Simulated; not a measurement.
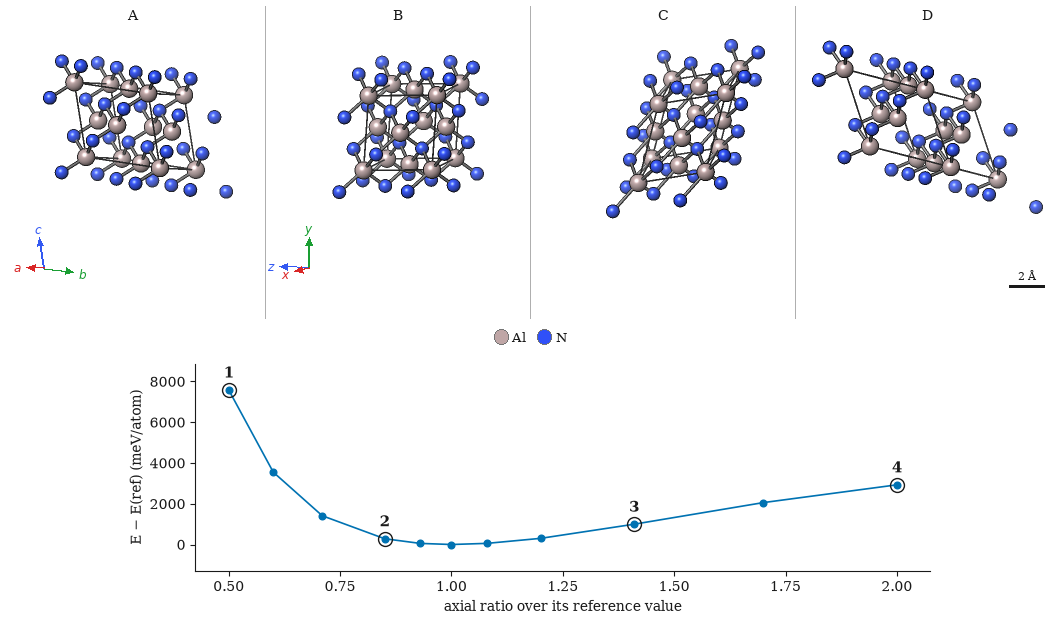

A scan of crystalline AlN (F-43m): the ratio of the cell's length along [111] to its lengths across, counted as 1 for the reference, is changed at fixed volume (a trigonal path), with the atoms kept at their fractional coordinates. x, y and z are the Cartesian axes of the input. The frames are shuffled; the numbered points of the plot belong to them. Style: ball-and-stick. Shown: the conventional cell (4 times the calculation's cell), slightly off an axis. Lengths and directions refer to the drawn axes.

Method: DFT PBE, scalar-relativistic, plane waves, PAW. Settings: plane-wave cutoff 420 eV; k-point mesh 10 × 10 × 10; occupations gaussian; smearing width 0.05 eV; no spin polarisation. Energies (free energies at the smearing named) are counted from the cell as listed in its source, which wasn't relaxed.

Question: Which frame belongs to which numbered point?

Answer: Point 1 is frame C (the relative ratio 0.50, 7582 meV/atom); 2 is frame B (the relative ratio 0.85, 284 meV/atom); 3 is frame A (the relative ratio 1.41, 996 meV/atom); 4 is frame D (the relative ratio 2.00, 2928 meV/atom). The lowest computed point lies at the relative ratio 1.00 (0 meV/atom). The end points stand at 7582 meV/atom (0.50) and 2928 meV/atom (2.00). The unrelaxed reference is under a pressure of 4.9 GPa. The distortion takes the space group from F-43m to R3m. At the relative ratio 2.00 the cell of the drawing goes a 4.368 → 4.903 Å, b 4.368 → 4.903 Å, c 4.368 → 4.903 Å, α 90.0° → 120.0°, β 90.0° → 60.0°, γ 90.0° → 120.0°. The band gap on the mesh, 3.33 eV in the reference, closes at 1.41, 1.70, 2.00.

Cost: 11 of the runs behind this (PBE single point; inputs of 2 atoms) took 0.55 to 3.7 s of wall time each (median 2.6 s), on one thread of Arm Neoverse V1 or Intel Xeon 6975P-C (Granite Rapids). Launch command: `dft run input.yaml --threads 1 --pin off --max-ram 2560MiB --backend cpu --events-out ev --progress --plain --runs-dir out`. The hosts were shared, so the times are rough. The program was a development build.
